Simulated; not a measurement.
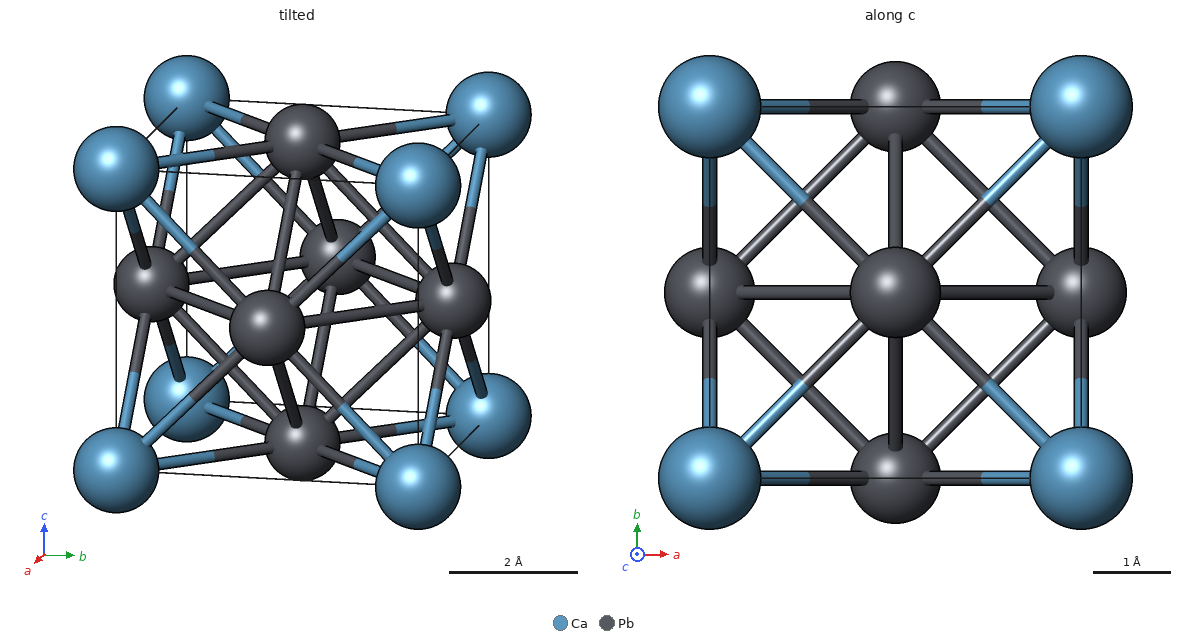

Ball-and-stick drawing of the structure, looking slightly off an axis and along the c axis. Lines trace the edges of the conventional unit cell. Cell: a = 4.86 Å, b = 4.86 Å, c = 4.86 Å, α = 90.00°, β = 90.00°, γ = 90.00°.

Origin of the cell: a structure as deposited in the Crystallography Open Database. Earlier steps of the study, as a rule a relaxation of our own, may have changed the cell and positions, so they can lie some per cent off the listed ones. A calculation with the program used it as input.

**What is this?**

The formula is CaPb3. It belongs to space group Pm-3m (No. 221) and has a primitive cubic lattice. The arrangement is known as Cu₃Au (L1₂) type. One cell contains 1 Ca, 3 Pb, 4 atoms in all. Around each Ca lie twelve Pb in a cuboctahedral arrangement at about 3.4 Å. Pb is coordinated by eight Pb and four Ca in a cuboctahedral arrangement (about 3.4 Å to Pb, 3.4 Å to Ca). The bonds build a three-dimensional framework.

Run with DFT PBEsol, scalar-relativistic, plane waves, PAW and these settings: a cutoff energy of 420 eV, 10×10×10 k-points, Gaussian smearing of 0.1 eV, no spin polarisation.

**What does the calculation say: metal or gapped?**

No gap: in this calculation bands cross the Fermi level.

**State the Bader charges by element.**

Ca +1.25 e; Pb -0.42 e.

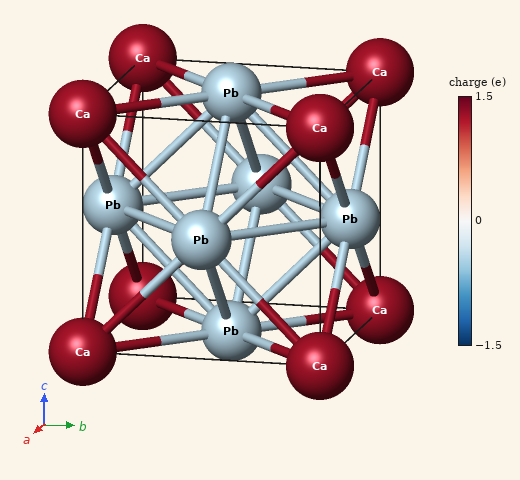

The atoms coloured by those charges. The run's cell of 4 atoms is drawn.

**Can this geometry be taken as optimised?**

Yes. All forces vanish to within 0.01 eV/Å. The pressure is 0.0 GPa, close to zero.

Cost: the PBEsol single point behind this (4 atoms in its input) needed 56 s on one thread of Arm Neoverse V1, with a peak memory of 0.54 GiB. Launch command: `dft run input.yaml --threads 1 --pin off --max-ram 2560MiB --backend cpu --events-out ev --progress --plain --runs-dir out`. The host was shared with other jobs. The program was a development build.
